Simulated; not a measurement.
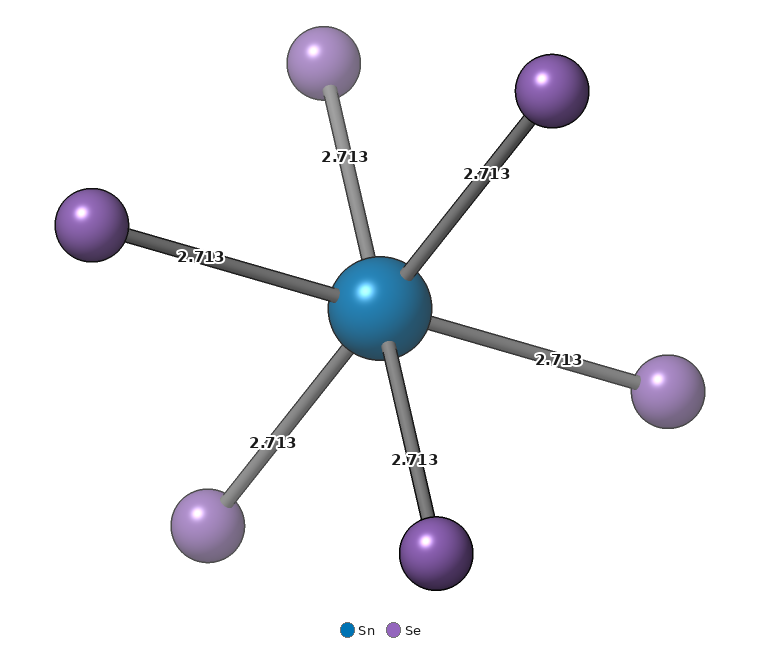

The surroundings of site Sn1 (at 0.000, 0.000, 0.000) in SnSe$_{2}$ (P-3m1, No. 164), with bond lengths in Å.

The cell is taken from coordinates from a relaxation with the program, DFT, r2SCAN+rVV10, plane waves, PAW.

```xyz
3
Lattice="3.8252 0.0000 0.0000 -1.9126 3.3127 0.0000 0.0000 0.0000 6.2286" Properties=species:S:1:pos:R:3 pbc="T T T"
Sn    0.0000    0.0000    0.0000
Se    1.9126    1.1042    4.6524
Se    0.0000    2.2085    1.5762
```

Bond valence s = exp((R0 − d)/b), R0 fitted to published crystal structures with b = 0.37 Å; R0 in Å: Sn4+–Se 2.522.

Q: Calculate the bond-valence sum of Sn1 from the bonds drawn.

A: 6 × 0.597 = 3.58 v.u., against a formal valence of 4: underbonded (bonds long for this ion) by 0.42.

Q: And over the whole structure?

A:
```json
{"site": "Sn1", "x, y, z": "0.000, 0.000, 0.000", "formal valence": "+4", "bond-valence sum": "3.60", "difference": "-0.40"}
{"site": "Se1", "x, y, z": "0.667, 0.333, 0.747", "formal valence": "−2", "bond-valence sum": "1.80", "difference": "-0.20"}
```

These sums include all anions within 5 Å. The global instability index (root mean square of the differences over all atoms) is 0.29 v.u.: above 0.2, which by the usual rule of thumb marks a strained structure, or a parameter that doesn't suit the bond.

The r2SCAN+rVV10 relaxation behind this (3 atoms in its input) took 37 s on 2 threads of AMD EPYC 7R13 (Zen 3), with a peak memory of 0.96 GiB. Command: `dft run input.yaml --threads 2 --pin off --max-ram 20275MiB --backend cpu --events-out ev --progress --plain --runs-dir out`. The host was shared, so the time is rough. The program was a development build.
